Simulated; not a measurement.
## Mending a single-point calculation on TaN

System: TaN (C2/m, 4 atoms in the cell).
Method of run 1: DFT, PBEsol, plane waves, PAW, PAW set soft_1.

The structure derives from an entry of the Crystallography Open Database. Text and figures count atoms from 1; the logs count them from 0 in places.

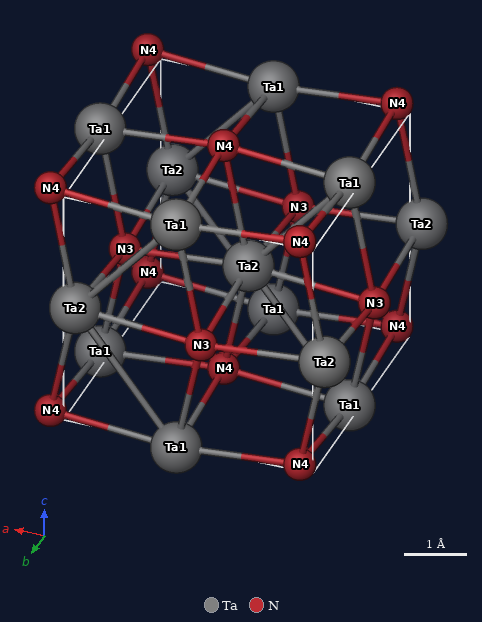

Fig. 1: The input geometry (ball-and-stick view of the cell 2 times as large as that of the calculation, set on its symmetry axes, seen at an oblique angle; atoms are numbered from 1 in the order of the input). An atom can appear more than once, as a periodic image.

### Input file, run 1
```yaml
crystal:
  lattice:
    - [0.0, -2.1874436362, -2.1874436362]
    - [0.0, 2.1874436362, -2.1874436362]
    - [4.3748872723, 0.0, 0.0]
  atoms:
    - { symbol: ta, position: [0.5474335804, 0.4525664196, -0.0139207852] }
    - { symbol: Ta, position: [-0.0474335804, 0.0474335804, 0.5139207852] }
    - { symbol: "N", position: [0.4478843715, 0.5521156285, 0.47017066] }
    - { symbol: "N", position: [0.0521156285, -0.0521156285, 0.02982934] }
basis:
  ecutwfc: 520.0
kpoints:
  mp_grid: { grid: [14, 14, 10] }
hamiltonian:
  xc: pbesol
  pseudopotentials: { kind: paw, paw: { folder: soft_1 } }
scf:
  occupations: { method: gaussian, width: 0.15 }
  max_iter: 50
output:
  forces: true
  eigenvalues: true
  stress: true
```

Command:
```bash
dft run input.yaml --threads 2 --pin off --max-ram 4096MiB --backend cpu --events-out ev --progress --plain --runs-dir out
```

Hardware: 2 threads of Intel Xeon @ 2.50GHz (Skylake/Cascade Lake), 189 GiB of memory available, shared host.

### Output (run 1)
```
Error: YAML parse error: error: line 7 column 17: `ta` is not an element symbol (H … Og, case-exact)
 --> <input>:7:17
  |
5 |     - [4.3748872723, 0.0, 0.0]
6 |   atoms:
7 |     - { symbol: ta, position: [0.5474335804, 0.4525664196, -0.0139207852] }
  |                 ^ `ta` is not an element symbol (H … Og, case-exact)
8 |     - { symbol: Ta, position: [-0.0474335804, 0.0474335804, 0.5139207852] }
9 |     - { symbol: "N", position: [0.4478843715, 0.5521156285, 0.47017066] }
  |
```

Question: What went wrong, and how is the input to be mended?

Answer: A setting was made wrong on purpose: an unknown element (`crystal.atoms[0].symbol`). The program refused the input: “YAML parse error: error: line 7 column 17: `ta` is not an element symbol (H … Og, case-exact) --> <input>:7:17 | 5 | - [4.3748872723, 0.0, 0.0] 6 | atoms: 7 | - { symbol: ta, position: [0.5474335804, 0.4525664196, -0.0139207852] } | ^ `ta` is not an element symbol (H … Og, case-exact) 8 | - { symbol: Ta, position: …”

A run of the same system that converges differs from this input as follows (lines with − go, lines with + come):
```diff
-    - { symbol: ta, position: [0.5474335804, 0.4525664196, -0.0139207852] }
+    - { symbol: Ta, position: [0.5474335804, 0.4525664196, -0.0139207852] }
-  max_iter: 50
```

### Output, shortened to warnings, some set-up lines, iterations and results (run 2)
```
Warning: [file] the record states the generating functional pbe (its physics header spells it `PBE`), which answers neither for hamiltonian.xc's functional nor for the pbesol family's — results may be inconsistent (PPs are generated against a specific XC)
Warning: [file] the record states the generating functional pbe (its physics header spells it `PBE`), which answers neither for hamiltonian.xc's functional nor for the pbesol family's — results may be inconsistent (PPs are generated against a specific XC)
Basis set: ecut = 520 eV, 1125 PW (Γ), exchange–correlation on 48×48×72 points (8 copies of the dense FFT grid, shifted against one another)
Symmetry: 4 space group operations
k-points: 534 of 1960
Initial density: superposition of atomic densities (chi_scale 0.1, normalization cell, long waves kept (reshape's long-wave potential 0.01 eV rms))
[...]
SCF iter   1: F=—  HF=-20376.087119 eV  |F-HF|=—  |Δ(HF+E_count)|=         —  Δρ=5.05e-2  dr2=9.78e-1  ethr=3.10e-3  ⟨swp⟩=4.9  Hψ=50485  notcnv=0
SCF iter   2: F=—  HF=-20375.943429 eV  |F-HF|=—  |Δ(HF+E_count)|=   1.44e-1  Δρ=2.96e-2  dr2=2.93e-1  ethr=2.72e-3  ⟨swp⟩=2.0  Hψ=17690  notcnv=0  defer=14
SCF iter   3: F=—  HF=-20375.888382 eV  |F-HF|=—  |Δ(HF+E_count)|=   5.50e-2  Δρ=8.35e-3  dr2=3.96e-2  ethr=8.15e-4  ⟨swp⟩=2.4  Hψ=16340  notcnv=0  defer=20
SCF iter   4: F=—  HF=-20375.878236 eV  |F-HF|=—  |Δ(HF+E_count)|=   1.01e-2  Δρ=1.69e-3  dr2=1.83e-3  ethr=1.10e-4  ⟨swp⟩=2.0  Hψ=16432  notcnv=0  defer=20
SCF iter   5: F=—  HF=-20375.877756 eV  |F-HF|=—  |Δ(HF+E_count)|=   4.80e-4  Δρ=2.86e-4  dr2=2.95e-5  ethr=5.08e-6  ⟨swp⟩=2.0  Hψ=16342  notcnv=0  defer=20
SCF iter   6: F=—  HF=-20375.877756 eV  |F-HF|=—  |Δ(HF+E_count)|=   3.69e-7  Δρ=5.13e-5  dr2=1.59e-6  ethr=8.19e-8  ⟨swp⟩=2.1  Hψ=17194  notcnv=0  defer=21
SCF iter   7: F=-20375.877756 eV  HF=-20375.877756 eV  |F-HF|=1.87e-8  |Δ(HF+E_count)|=   2.76e-7  Δρ=9.35e-6  dr2=3.80e-8  ethr=2.78e-10  ⟨swp⟩=4.1  Hψ=54421  notcnv=0
SCF 1 converged in 7 iterations: F = -20375.877756 eV  dr2 = 3.80e-8
SCF converged after 7 iterations
Free energy (F): -20375.877756 eV
Harris-Foulkes:  -20375.877756 eV  (|F-HF|=1.87e-8)
Internal energy: -20375.862749 eV  (E = F + TS)
E sigma→0 (E₀):  -20375.870252 eV
Entropy (-TS):   -0.015007 eV (-3.752 meV/atom)
Fermi energy:    21.256127 eV
--- Per-component energies (eV) ---
  E_band       = -84.785702
  E_kinetic    = 1050.978154
  E_local      = -1116.483870  (includes V_loc(G=0)·N_el)
  E_nonlocal   = 53.207953
  E_hartree    = 399.767563
  E_xc         = -758.810651
  E_vxc        = -621.464158  (∫ρ·V_xc dr)
  E_paw        = -16609.361490  (= ΣΔE_a)
  E_vpaw       = -250.560003  (= ΣTr[D̂ρ^β])
  E_aug_tail   = 0.000026  (compensation charges beyond the density's cutoff)
  E_ewald      = -3395.644058
  E_core_change = 0.483623  (= ΣΔE_core)
  E_smearing   = -0.015007  (= −TS)
  E_closure    = 0.000000  (closes the sum)
  Σ components = -20375.877756   (vs F -20375.877756, Δ=0.00e0)
--- Forces (eV/Å), atoms counted from 1 ---
  atom   1  Ta    -0.73415096     1.07366957     0.00000000
  atom   2  Ta     0.73415096    -1.07366957     0.00000000
  atom   3  N      0.73447758    -1.00474603     0.00000000
  atom   4  N     -0.73447758     1.00474603     0.00000000
  max |Σ_I F_I| component: 0.00e0 eV/Å
--- Stress (GPa, compression-positive) ---
        3.437054      -1.145626       0.000000
       -1.145626       8.562313       0.000000
        0.000000       0.000000      -7.917538
  P = ⅓ Tr σ = 1.3606 GPa (13.606 kbar)
```

### The two runs side by side

```tsv
quantity	run 1	run 2
outcome	refused	converged
free energy per atom (eV)	–	−5093.9694
gap on the mesh (eV)	–	0.00
pressure (GPa)	–	1.36
volume per atom (Å³)	–	10.47
largest force (eV/Å)	–	1.301
SCF iterations	–	7
irreducible k-points	–	534
plane waves at Γ	–	1125
```

Notes on run 2: Warnings of the run: the PAW datasets were made with another functional. Spin–orbit coupling is left out, which matters for Ta.
